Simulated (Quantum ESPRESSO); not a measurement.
# Sb (P6_3/mmc) in Quantum ESPRESSO: a series of runs, part 2 of 2

Quantum ESPRESSO 7.5. The steps go on from the part before.

## 3. Band structure, r2SCAN

pw.in

```
&CONTROL
  calculation = 'scf'
  prefix = 'pwscf'
  outdir = './tmp'
  pseudo_dir = './pseudo'
  tprnfor = .true.
  tstress = .true.
  disk_io = 'low'
/
&SYSTEM
  ibrav = 0
  celldm(1) = 8
  nat = 2
  ntyp = 1
  ecutwfc = 70
  nbnd = 22
  input_dft = 'r2scan'
  occupations = 'smearing'
  smearing = 'fd'
  degauss = 0.00367493
  nosym = .true.
/
&ELECTRONS
  conv_thr = 1d-08
  electron_maxstep = 120
  mixing_beta = 0.5
/
ATOMIC_SPECIES
Sb   121.7600 Sb_ONCV_PBE-1.2.upf
CELL_PARAMETERS alat
  0.7923934434166   0.0000000000000   0.0000000000000
 -0.3961967217083   0.6862328517848   0.0000000000000
  0.0000000000000   0.0000000000000   1.2921381857756
ATOMIC_POSITIONS crystal
Sb     0.6666666667    0.3333333333    0.7500000000
Sb     0.3333333333    0.6666666667    0.2500000000
K_POINTS automatic
7 7 4 0 0 0
```

bands.in

```
&CONTROL
  calculation = 'bands'
  prefix = 'pwscf'
  outdir = './tmp'
  pseudo_dir = './pseudo'
  disk_io = 'low'
  verbosity = 'high'
/
&SYSTEM
  ibrav = 0
  celldm(1) = 8
  nat = 2
  ntyp = 1
  ecutwfc = 70
  nbnd = 22
  input_dft = 'r2scan'
  occupations = 'smearing'
  smearing = 'fd'
  degauss = 0.00367493
  nosym = .true.
/
&ELECTRONS
  conv_thr = 1d-08
  electron_maxstep = 120
  mixing_beta = 0.5
  diago_full_acc = .true.
  startingwfc = 'random'
/
ATOMIC_SPECIES
Sb   121.7600 Sb_ONCV_PBE-1.2.upf
CELL_PARAMETERS alat
  0.7923934434166   0.0000000000000   0.0000000000000
 -0.3961967217083   0.6862328517848   0.0000000000000
  0.0000000000000   0.0000000000000   1.2921381857756
ATOMIC_POSITIONS crystal
Sb     0.6666666667    0.3333333333    0.7500000000
Sb     0.3333333333    0.6666666667    0.2500000000
K_POINTS crystal
60
 0.0000000000  0.0000000000  0.0000000000 1
 0.0625000000  0.0000000000  0.0000000000 1
 0.1250000000  0.0000000000  0.0000000000 1
 0.1875000000  0.0000000000  0.0000000000 1
 0.2500000000  0.0000000000  0.0000000000 1
 0.3125000000  0.0000000000  0.0000000000 1
 0.3750000000  0.0000000000  0.0000000000 1
 0.4375000000  0.0000000000  0.0000000000 1
 0.5000000000  0.0000000000  0.0000000000 1
 0.4583333333  0.0833333333  0.0000000000 1
 0.4166666667  0.1666666667  0.0000000000 1
 0.3750000000  0.2500000000  0.0000000000 1
 0.3333333333  0.3333333333  0.0000000000 1
 0.2962962963  0.2962962963  0.0000000000 1
 0.2592592593  0.2592592593  0.0000000000 1
 0.2222222222  0.2222222222  0.0000000000 1
 0.1851851852  0.1851851852  0.0000000000 1
 0.1481481481  0.1481481481  0.0000000000 1
 0.1111111111  0.1111111111  0.0000000000 1
 0.0740740741  0.0740740741  0.0000000000 1
 0.0370370370  0.0370370370  0.0000000000 1
 0.0000000000  0.0000000000  0.0000000000 1
 0.0000000000  0.0000000000  0.1250000000 1
 0.0000000000  0.0000000000  0.2500000000 1
 0.0000000000  0.0000000000  0.3750000000 1
 0.0000000000  0.0000000000  0.5000000000 1
 0.0625000000  0.0000000000  0.5000000000 1
 0.1250000000  0.0000000000  0.5000000000 1
 0.1875000000  0.0000000000  0.5000000000 1
 0.2500000000  0.0000000000  0.5000000000 1
 0.3125000000  0.0000000000  0.5000000000 1
 0.3750000000  0.0000000000  0.5000000000 1
 0.4375000000  0.0000000000  0.5000000000 1
 0.5000000000  0.0000000000  0.5000000000 1
 0.4666666667  0.0666666667  0.5000000000 1
 0.4333333333  0.1333333333  0.5000000000 1
 0.4000000000  0.2000000000  0.5000000000 1
 0.3666666667  0.2666666667  0.5000000000 1
 0.3333333333  0.3333333333  0.5000000000 1
 0.3000000000  0.3000000000  0.5000000000 1
 0.2666666667  0.2666666667  0.5000000000 1
 0.2333333333  0.2333333333  0.5000000000 1
 0.2000000000  0.2000000000  0.5000000000 1
 0.1666666667  0.1666666667  0.5000000000 1
 0.1333333333  0.1333333333  0.5000000000 1
 0.1000000000  0.1000000000  0.5000000000 1
 0.0666666667  0.0666666667  0.5000000000 1
 0.0333333333  0.0333333333  0.5000000000 1
 0.0000000000  0.0000000000  0.5000000000 1
 0.5000000000  0.0000000000  0.5000000000 1
 0.5000000000  0.0000000000  0.4000000000 1
 0.5000000000  0.0000000000  0.3000000000 1
 0.5000000000  0.0000000000  0.2000000000 1
 0.5000000000  0.0000000000  0.1000000000 1
 0.5000000000  0.0000000000  0.0000000000 1
 0.3333333333  0.3333333333  0.0000000000 1
 0.3333333333  0.3333333333  0.1250000000 1
 0.3333333333  0.3333333333  0.2500000000 1
 0.3333333333  0.3333333333  0.3750000000 1
 0.3333333333  0.3333333333  0.5000000000 1
```

Potentials or basis: SG15 PBE 1.2.

Command:

```console
$ OMP_NUM_THREADS=1 mpirun -n 2 pw.x -nk 2 -in pw.in > pw.out
$ OMP_NUM_THREADS=1 mpirun -n 2 pw.x -nk 2 -in bands.in > bands.out
```

pw.out:

```text
This program is part of the open-source Quantum ESPRESSO suite
     for quantum simulation of materials; please cite
         "P. Giannozzi et al., J. Phys.:Condens. Matter 21 395502 (2009);
         "P. Giannozzi et al., J. Phys.:Condens. Matter 29 465901 (2017);
         "P. Giannozzi et al., J. Chem. Phys. 152 154105 (2020);
     in publications or presentations arising from this work. More details at

     IMPORTANT: XC functional enforced from input :
     Exchange-correlation= R2SCAN
                           (   0   0   0   0   0 497 498)
     Any further DFT definition will be discarded
     Please, verify this is what you really want

     K-points division:     npool     =       2
     Subspace diagonalization in iterative solution of the eigenvalue problem:
     a serial algorithm will be used

     G-vector sticks info
     --------------------
     sticks:   dense  smooth     PW     G-vecs:    dense   smooth      PW
     Sum         769     769    241                28447    28447    4843

     Using Slab Decomposition

     bravais-lattice index     =            0
     lattice parameter (alat)  =       8.0000  a.u.
     unit-cell volume          =     359.7421 (a.u.)^3
     number of atoms/cell      =            2
     number of atomic types    =            1
[... 164 lines left out ...]

     Self-consistent Calculation

     iteration #  1     ecut=    70.00 Ry     beta= 0.50
     Davidson diagonalization with overlap
     ethr =  1.00E-02,  avg # of iterations =  8.7

     total energy              =    -280.51922224 Ry
     estimated scf accuracy    <      28.59366165 Ry
[... 19 lines left out ...]
     total energy              =    -280.69666992 Ry
     estimated scf accuracy    <       0.00074038 Ry

     iteration #  5     ecut=    70.00 Ry     beta= 0.50
     Davidson diagonalization with overlap
     c_bands:  1 eigenvalues not converged
     ethr =  2.47E-06,  avg # of iterations =  6.6

     total energy              =    -280.69672986 Ry
     estimated scf accuracy    <       0.00020750 Ry

     iteration #  6     ecut=    70.00 Ry     beta= 0.50
     Davidson diagonalization with overlap
     ethr =  6.92E-07,  avg # of iterations =  1.0
[... 18 lines left out ...]
     iteration #  9     ecut=    70.00 Ry     beta= 0.50
     Davidson diagonalization with overlap
     ethr =  3.62E-09,  avg # of iterations =  1.0

     End of self-consistent calculation

          k = 0.0000 0.0000 0.0000 (  3573 PWs)   bands (ev):

   -14.9346 -14.9242 -14.8964 -14.8964 -14.8958 -14.8958 -14.8908 -14.8908
   -14.8305 -14.8305   0.4525   4.3887   8.0399  17.7712  17.7712  19.4858
    19.4858  19.6736  22.7932  24.3106  25.5555  25.5555
[... 585 lines left out ...]
   -14.9348 -14.9324 -14.9118 -14.8930 -14.8850 -14.8639 -14.8457 -14.8425
   -14.8198 -14.8105   3.2994   5.3762   9.8287  11.7035  12.5394  13.6459
    15.3811  17.2417  21.7663  22.6238  23.3238  25.2647

     the Fermi energy is    13.9996 ev

!    total energy              =    -280.69673590 Ry
     estimated scf accuracy    <          8.5E-09 Ry
     smearing contrib. (-TS)   =      -0.00089498 Ry
     internal energy E=F+TS    =    -280.69584092 Ry

     The total energy is F=E-TS. E is the sum of the following terms:
     one-electron contribution =     -66.37366211 Ry
     hartree contribution      =      46.38819289 Ry
     xc contribution           =     -30.47038757 Ry
     ewald contribution        =    -230.23998413 Ry

     convergence has been achieved in   9 iterations

     Forces acting on atoms (cartesian axes, Ry/au):

     atom    1 type  1   force =    -0.00000117   -0.00000043   -0.00005409
     atom    2 type  1   force =     0.00000117    0.00000043    0.00005409

     Total force =     0.000077     Total SCF correction =     0.000019
     SCF correction compared to forces is large: reduce conv_thr to get better values

     Computing stress (Cartesian axis) and pressure

          total   stress  (Ry/bohr**3)                   (kbar)     P=       -2.23
   0.00000936   0.00000000  -0.00000000            1.38        0.00       -0.00
   0.00000000   0.00000937  -0.00000000            0.00        1.38       -0.00
  -0.00000000  -0.00000000  -0.00006413           -0.00       -0.00       -9.43

=------------------------------------------------------------------------------=
   JOB DONE.
=------------------------------------------------------------------------------=
```

It took 5 min on 2 MPI ranks of Arm Neoverse V1, shared host; peak memory 0.28 GiB.

Results:

| Item | Value |
| --- | --- |
| Free energy | -3819.0736 eV |
| Pressure | -0.2 GPa |
| Band gap on the k mesh | none (metal or under the smearing width) |

Levels at the corners of the path, in eV from the Fermi level:
```tsv
point	band 11	band 12	band 13	band 14	band 15	band 16	band 17	band 18
Γ	-13.55	-9.61	-5.96	3.77	3.77	5.49	5.49	5.67
M	-9.83	-8.47	-4.45	-3.14	-2.26	0.16	0.47	3.85
K	-8.59	-8.59	-4.47	-2.16	-2.16	-1.01	-0.66	-0.66
Γ	-13.55	-9.61	-5.96	3.77	3.77	5.49	5.49	5.67
A	-12.26	-12.26	-0.72	-0.72	4.61	4.61	4.61	4.61
L	-8.93	-8.93	-5.45	-5.45	1.77	1.77	1.92	1.92
H	-8.28	-8.28	-4.34	-4.34	-3.19	-3.19	3.21	3.21
A	-12.26	-12.26	-0.72	-0.72	4.61	4.61	4.61	4.61
L	-8.93	-8.93	-5.45	-5.45	1.77	1.77	1.92	1.92
M	-9.83	-8.47	-4.45	-3.14	-2.26	0.16	0.47	3.85
K	-8.59	-8.59	-4.47	-2.16	-2.16	-1.01	-0.66	-0.66
H	-8.28	-8.28	-4.34	-4.34	-3.19	-3.19	3.21	3.21
```

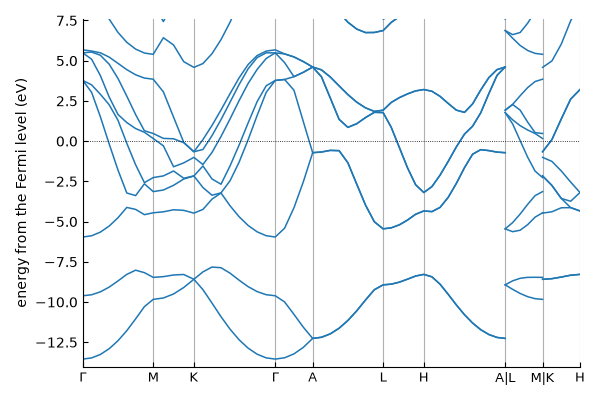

Bands along the path. Deeper bands lie below the picture.

Caveat: the k mesh is coarse; the potentials were made for another functional, which shifts forces and pressure; spin-orbit coupling is left out, which moves the levels of the heavy elements.

## 4. Single point, r2SCAN, 25.05 Å³/atom

pw.in

```
&CONTROL
  calculation = 'scf'
  prefix = 'pwscf'
  outdir = './tmp'
  pseudo_dir = './pseudo'
  tprnfor = .true.
  tstress = .true.
  disk_io = 'nowf'
/
&SYSTEM
  ibrav = 0
  nat = 2
  ntyp = 1
  ecutwfc = 70
  nbnd = 22
  input_dft = 'r2scan'
  occupations = 'smearing'
  smearing = 'fd'
  degauss = 0.00367493
  nosym = .true.
  nr1 = 36
  nr2 = 36
  nr3 = 60
/
&ELECTRONS
  conv_thr = 1d-08
  electron_maxstep = 120
  mixing_beta = 0.5
/
ATOMIC_SPECIES
Sb   121.7600 Sb_ONCV_PBE-1.2.upf
CELL_PARAMETERS angstrom
   3.2860533585    0.0000000000    0.0000000000
  -1.6430266792    2.8458056866    0.0000000000
   0.0000000000    0.0000000000    5.3584933852
ATOMIC_POSITIONS crystal
Sb     0.6666666667    0.3333333333    0.7500000000
Sb     0.3333333333    0.6666666667    0.2500000000
K_POINTS automatic
6 6 3 0 0 0
```

Command:

```console
$ OMP_NUM_THREADS=1 mpirun -n 2 pw.x -nk 2 -in pw.in > pw.out
```

Run time: 2 min. Hardware: 2 MPI ranks of Arm Neoverse V1, shared host; peak memory 0.22 GiB.

It converged, with:

| Property | Result |
| --- | --- |
| Free energy | -3819.1053 eV |
| Pressure | 3.9 GPa |
| Band gap on the k mesh | none (metal or under the smearing width) |

Caveat: the k mesh is coarse (spacing up to 0.39 Å⁻¹), so the values aren't converged; the potentials were made for another functional, which shifts forces and pressure.

## 5. Single point, r2SCAN, 25.59 Å³/atom

Changes to pw.in since step 4:

```diff
@@ -32,5 +32,5 @@
 CELL_PARAMETERS angstrom
-   3.2860533585    0.0000000000    0.0000000000
-  -1.6430266792    2.8458056866    0.0000000000
-   0.0000000000    0.0000000000    5.3584933852
+   3.3091953418    0.0000000000    0.0000000000
+  -1.6545976709    2.8658472321    0.0000000000
+   0.0000000000    0.0000000000    5.3962304974
 ATOMIC_POSITIONS crystal
```

Command:

```console
$ OMP_NUM_THREADS=1 mpirun -n 2 pw.x -nk 2 -in pw.in > pw.out
```

Wall time 2 min (2 MPI ranks of Arm Neoverse V1, shared host); peak memory 0.22 GiB.

It converged, with:

- Free energy: -3819.1254 eV
- Pressure: 2.1 GPa
- Band gap on the k mesh: none (metal or under the smearing width)

Caveat: the k mesh is coarse (spacing up to 0.39 Å⁻¹), so the values aren't converged; the potentials were made for another functional, which shifts forces and pressure.

## 6. Single point, r2SCAN, 26.12 Å³/atom

Changes to pw.in since step 5:

```diff
@@ -32,5 +32,5 @@
 CELL_PARAMETERS angstrom
-   3.3091953418    0.0000000000    0.0000000000
-  -1.6545976709    2.8658472321    0.0000000000
-   0.0000000000    0.0000000000    5.3962304974
+   3.3320180998    0.0000000000    0.0000000000
+  -1.6660090499    2.8856123203    0.0000000000
+   0.0000000000    0.0000000000    5.4334470562
 ATOMIC_POSITIONS crystal
```

Potentials or basis: SG15 PBE 1.2.

Command:

```console
$ OMP_NUM_THREADS=1 mpirun -n 2 pw.x -nk 2 -in pw.in > pw.out
```

Wall time 2 min (2 MPI ranks of Arm Neoverse V1, shared host); peak memory 0.24 GiB.

It converged, with:

```yaml
Free_energy: -3819.1345 eV
Pressure: 0.6 GPa
Band_gap_on_the_k_mesh: none (metal or under the smearing width)
```

Caveat: the k mesh is coarse (spacing up to 0.39 Å⁻¹), so the values aren't converged; the potentials were made for another functional, which shifts forces and pressure.

## 7. Single point, r2SCAN, 26.65 Å³/atom

Changes to pw.in since step 6:

```diff
@@ -32,5 +32,5 @@
 CELL_PARAMETERS angstrom
-   3.3320180998    0.0000000000    0.0000000000
-  -1.6660090499    2.8856123203    0.0000000000
-   0.0000000000    0.0000000000    5.4334470562
+   3.3545324186    0.0000000000    0.0000000000
+  -1.6772662093    2.9051102923    0.0000000000
+   0.0000000000    0.0000000000    5.4701606500
 ATOMIC_POSITIONS crystal
```

Command:

```console
$ OMP_NUM_THREADS=1 mpirun -n 2 pw.x -nk 2 -in pw.in > pw.out
```

It took 2 min on 2 MPI ranks of Arm Neoverse V1, shared host; peak memory 0.24 GiB.

It converged, with:

* Free energy: -3819.1339 eV
* Pressure: -0.8 GPa
* Band gap on the k mesh: none (metal or under the smearing width)

Caveat: the k mesh is coarse (spacing up to 0.38 Å⁻¹), so the values aren't converged; the potentials were made for another functional, which shifts forces and pressure.

## 8. Single point, r2SCAN, 27.19 Å³/atom

Changes to pw.in since step 7:

```diff
@@ -32,5 +32,5 @@
 CELL_PARAMETERS angstrom
-   3.3545324186    0.0000000000    0.0000000000
-  -1.6772662093    2.9051102923    0.0000000000
-   0.0000000000    0.0000000000    5.4701606500
+   3.3767485125    0.0000000000    0.0000000000
+  -1.6883742563    2.9243499940    0.0000000000
+   0.0000000000    0.0000000000    5.5063879352
 ATOMIC_POSITIONS crystal
```

Command:

```console
$ OMP_NUM_THREADS=1 mpirun -n 2 pw.x -nk 2 -in pw.in > pw.out
```

Wall time 2 min (2 MPI ranks of Arm Neoverse V1, shared host); peak memory 0.24 GiB.

The run converged. Its results:

- Free energy: -3819.1247 eV
- Pressure: -2.0 GPa
- Band gap on the k mesh: none (metal or under the smearing width)

Caveat: the k mesh is coarse (spacing up to 0.38 Å⁻¹), so the values aren't converged; the potentials were made for another functional, which shifts forces and pressure.

## 9. Single point, r2SCAN, 27.72 Å³/atom

Changes to pw.in since step 8:

```diff
@@ -32,5 +32,5 @@
 CELL_PARAMETERS angstrom
-   3.3767485125    0.0000000000    0.0000000000
-  -1.6883742563    2.9243499940    0.0000000000
-   0.0000000000    0.0000000000    5.5063879352
+   3.3986760653    0.0000000000    0.0000000000
+  -1.6993380327    2.9433398118    0.0000000000
+   0.0000000000    0.0000000000    5.5421447030
 ATOMIC_POSITIONS crystal
```

Potentials or basis: SG15 PBE 1.2.

Command:

```console
$ OMP_NUM_THREADS=1 mpirun -n 2 pw.x -nk 2 -in pw.in > pw.out
```

It took 1.8 min on 2 MPI ranks of Arm Neoverse V1, shared host; peak memory 0.24 GiB.

Results (log left out):

```
Free energy            : -3819.1077 eV
Pressure               : -3.1 GPa
Band gap on the k mesh : none (metal or under the smearing width)
```

Caveat: the k mesh is coarse (spacing up to 0.38 Å⁻¹), so the values aren't converged; the potentials were made for another functional, which shifts forces and pressure.

## 10. Single point, r2SCAN, 28.25 Å³/atom

Changes to pw.in since step 9:

```diff
@@ -32,5 +32,5 @@
 CELL_PARAMETERS angstrom
-   3.3986760653    0.0000000000    0.0000000000
-  -1.6993380327    2.9433398118    0.0000000000
-   0.0000000000    0.0000000000    5.5421447030
+   3.4203242672    0.0000000000    0.0000000000
+  -1.7101621336    2.9620877046    0.0000000000
+   0.0000000000    0.0000000000    5.5774459394
 ATOMIC_POSITIONS crystal
```

Command:

```console
$ OMP_NUM_THREADS=1 mpirun -n 2 pw.x -nk 2 -in pw.in > pw.out
```

Wall time 1.8 min (2 MPI ranks of Arm Neoverse V1, shared host); peak memory 0.24 GiB.

Results (log left out):

| Item | Value |
| --- | --- |
| Free energy | -3819.0839 eV |
| Pressure | -4.1 GPa |
| Band gap on the k mesh | none (metal or under the smearing width) |

Caveat: the k mesh is coarse (spacing up to 0.38 Å⁻¹), so the values aren't converged; the potentials were made for another functional, which shifts forces and pressure.

## 11. Equation of state, r2SCAN

This step only gathers the single runs of the series.

What came out:

* Equilibrium volume: 26.35 Å³/atom
* Bulk modulus at fixed shape and positions: 69 GPa
* Pressure derivative of the bulk modulus: 4.8

Energy against volume, from the lowest point:
```tsv
volume (Å³/atom)	energy (meV/atom)
25.055	14.60
25.588	4.57
26.121	0.00
26.654	0.30
27.187	4.93
27.720	13.41
28.253	25.29
```

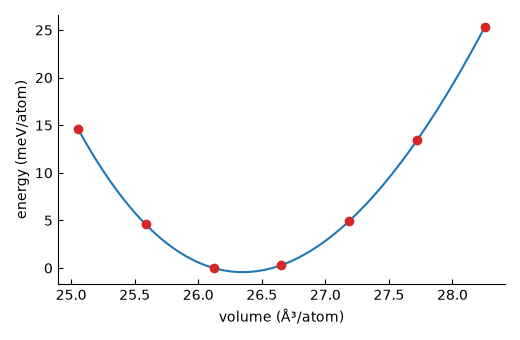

E(V) and its fit.

Caveat: the k mesh is coarse (spacing up to 0.38 Å⁻¹), so the values aren't converged; the potentials were made for another functional, which shifts forces and pressure; the cell was scaled at fixed shape and fractional positions, which overstates the stiffness of a crystal with free parameters, most of all of layers and chains. Spin-orbit coupling is left out, which matters for the levels of Sb.

## 12. The reference run

An earlier run on the cell as given: functional PBEsol; potentials or basis GBRV 1.5 PBEsol; cutoff 612 eV; density cutoff 4898 eV; k mesh 9 × 9 × 5; occupations fermi-dirac, width 0.05 eV; no spin polarisation.

* Pressure: -1.7 GPa
* Band gap on the k mesh: none (metal or under the smearing width)

## 13. Summary

```csv
task,level,potentials or basis,k mesh,cutoff (eV),form of the LDA correlation,SCF threshold,symmetry,mesh quality,gap on the mesh (eV),pressure (GPa)
band structure,LDA,GBRV 1.5 LDA,9 × 9 × 5,612,PZ81,4e-10 Ry,-,not flagged,none,-2.8
band structure,r2SCAN,SG15 PBE 1.2,7 × 7 × 4,952,-,1e-08 Ry,off,coarse,none,-0.2
equation of state,r2SCAN,SG15 PBE 1.2,6 × 6 × 3,952,-,1e-08 Ry,off,coarse,-,-
single point,PBEsol,GBRV 1.5 PBEsol,9 × 9 × 5,612,-,4e-10 Ry,-,not flagged,none,-1.7
```

Alike in all rows: no spin polarisation; cell as given; smearing fermi-dirac 0.05 eV.

Caveats: some runs use coarse meshes; spin-orbit coupling is left out, which moves the levels of the heavy elements (some runs); the potentials were made for another functional, which shifts forces and pressure (some runs); the cell was scaled at fixed shape and fractional positions, which overstates the stiffness of a crystal with free parameters, most of all of layers and chains (some runs).

Total energies depend on the potentials used, so only differences within one code and one set of settings carry meaning.
